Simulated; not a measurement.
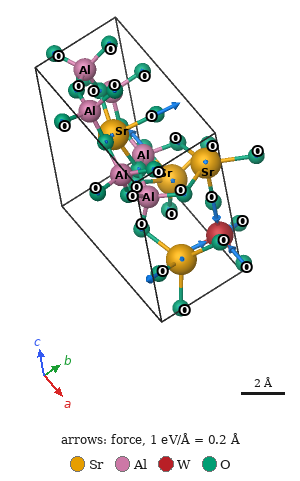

Starting geometry of a crystal of Sr$_{4}$Al$_{6}$WO$_{16}$ (set up in I-43m) with the computed forces as blue arrows. A ball-and-stick model of the cell of the calculation (origin shifted), seen slightly off an axis.

The calculation used DFT, PBE, plane-wave PAW, default files, scalar-relativistic. Settings: plane-wave cutoff 420 eV; k-point mesh 4 × 4 × 4; occupations fermi dirac; smearing width 0.02 eV; no spin polarisation; atoms relaxed in a fixed cell; force threshold 0.02 eV/Å; at most 60 steps.

What follows when this structure is relaxed?

It isn't relaxed: the largest force vector, on O atoms, is 6.42 eV/Å. The final displacements follow the starting forces only in part (cosine between the two patterns 0.32). The energy falls by 3.924 eV per cell of the calculation in 6 geometry steps. The largest force component goes from 3.7 to 0.004 eV/Å. The largest moves, 0.48 Å, are those of O atoms. By element the largest moves are O 0.48 Å, Sr 0.04 Å. Al and W stay in place. The lattice vectors keep their values. Among the contacts that change: O–Sr 3.165 → 2.690 Å, O–Sr 2.385 → 2.590 Å, O–W 1.958 → 1.782 Å, O–Sr 2.284 → 2.422 Å. Bond angles that change, for instance: O–Al–O 107.0° → 121.9°, O–Sr–O 88.7° → 79.6°, Sr–O–Al 106.8° → 98.9°. The space group stays I-43m (No. 217). Cost: 2.4 min on 1 thread of Intel(R) Xeon(R) Platinum 8488C (Sapphire Rapids), on a shared host, peak memory 1 GiB.
